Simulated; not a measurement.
# CdI2: the cost of one run

Program: an electronic-structure code. Level of theory: DFT PBEsol, scalar-relativistic, plane waves, PAW. These are calculated values, not measurements.

## 1. The system as given

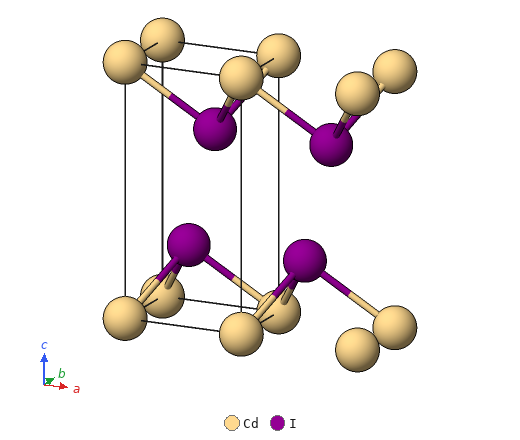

The starting structure, seen slightly off an axis (cadmium orange, iodine purple). 2×1×1 cells are drawn. Atoms on the faces are drawn again on the opposite ones.

As a file:

```cif
data_structure
_symmetry_space_group_name_H-M 'P 1'
_symmetry_Int_Tables_number 1
_cell_length_a 4.2440
_cell_length_b 4.2440
_cell_length_c 6.8590
_cell_angle_alpha 90.000
_cell_angle_beta 90.000
_cell_angle_gamma 120.000
_cell_volume 106.99
loop_
_atom_site_label
_atom_site_type_symbol
_atom_site_fract_x
_atom_site_fract_y
_atom_site_fract_z
_atom_site_occupancy
Cd1 Cd 0.00000 0.00000 0.00000 1
I1 I 0.33333 0.66667 0.24920 1
I2 I 0.66667 0.33333 0.75080 1
```

No relaxation comes first: the listed cell is the starting point.

## 2. The reference: the undisturbed cell on the scan's mesh

input.yaml

```yaml
crystal:
  lattice:
    - [4.2439992147, 0.0, 0.0]
    - [-2.1219996073, 3.6754111336, 0.0]
    - [0.0, 0.0, 6.859]
  atoms:
    - { symbol: Cd, position: [0.0, 0.0, 0.0] }
    - { symbol: I, position: [0.3333333333, 0.6666666667, 0.2492] }
    - { symbol: I, position: [0.6666666667, 0.3333333333, 0.7508] }
basis:
  ecutwfc: 420
kpoints:
  mp_grid: { grid: [9, 9, 4] }
hamiltonian:
  xc: pbesol
scf:
  occupations: { method: gaussian, width: 0.05 }
output:
  forces: true
  stress: true
  eigenvalues: true
```

What time and memory should one allow on 1 thread of an Arm CPU, shared host?

About 7.3 s, with a peak of 0.41 GiB.
